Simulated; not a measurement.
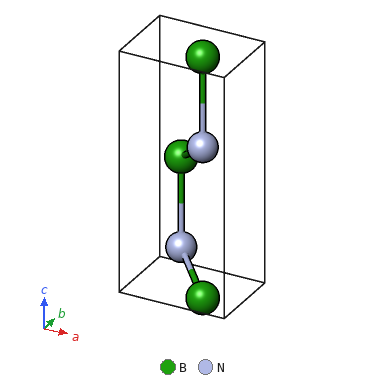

System: BN, space group P6_3mc (No. 186). The picture shows the cell.

Starting cell:
```xyz
4
Lattice="2.5440 0.0000 0.0000 -1.2720 2.2031 0.0000 0.0000 0.0000 4.2077" Properties=species:S:1:pos:R:3 pbc="T T T"
B     1.2720    0.7344    4.2069
B     0.0000    1.4688    2.1030
N     1.2720    0.7344    2.6307
N     0.0000    1.4688    0.5268
```

Calculation: all atoms of one element of a crystal moved along a line, all else fixed, by plane-wave density functional theory with PAW datasets, free energies less that of the undisturbed cell; scalar-relativistic. Level: r2SCAN, no spin polarisation.

```tsv
setting	value
wave cutoff	500 eV
k mesh	12×12×6
occupations	Gaussian
smearing width	0.05 eV
k shift	(0, 0, 0) (mesh steps)
start	relaxed
moved element	N
direction	(0, -0.9411, -0.3381) (Cartesian unit vector)
```

Describe the result: the energy change and force along the direction (sum over moved atoms) against displacement. The displacement takes the values −0.3000, −0.2250, −0.1500, −0.0750, 0.0000, 0.0750, 0.1500, 0.2250, 0.2625, 0.3000 Å.

The energy rises on both sides of the starting structure, which is therefore the lowest of these points. The energy change is 1.79 eV/cell at displacement −0.3000 Å and 2.61 eV/cell at 0.3000 Å; the lowest computed point is at displacement 0.0000 Å (0.00 eV/cell), in a single well. The force along the direction (sum over moved atoms) falls from 10.4 eV/Å at displacement −0.3000 Å to −18.8 eV/Å at 0.3000 Å, and changes sign near 0.000 Å. The harmonic force constant k (E = k x²/2 near the start) is 49.8 eV/Å².

```
displacement (Å)  energy change (eV/cell)  force along the direction (sum over moved atoms) (eV/Å)
         -0.3000                     1.79                                                     10.4
         -0.2250                     1.07                                                      8.7
         -0.1500                     0.51                                                      6.4
         -0.0750                     0.13                                                      3.5
          0.0000                     0.00                                                      0.0
          0.0750                     0.15                                                     -4.0
          0.1500                     0.61                                                     -8.4
          0.2250                     1.42                                                    -13.3
          0.2625                     1.96                                                    -15.9
          0.3000                     2.61                                                    -18.8
```

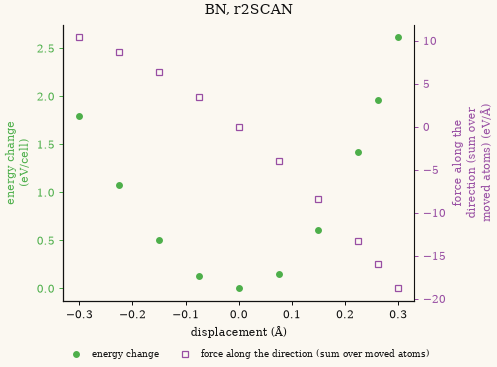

Time and hardware: 10 of the runs behind this (r2SCAN single point; inputs of 4 atoms) needed 6.4 to 20 s of wall time each (median 15 s), on one thread of Arm Neoverse V2. Launch command: `dft run input.yaml --threads 1 --pin off --max-ram 2560MiB --backend cpu --events-out ev --progress --plain --runs-dir out`. The hosts were shared, and the program was a development build.
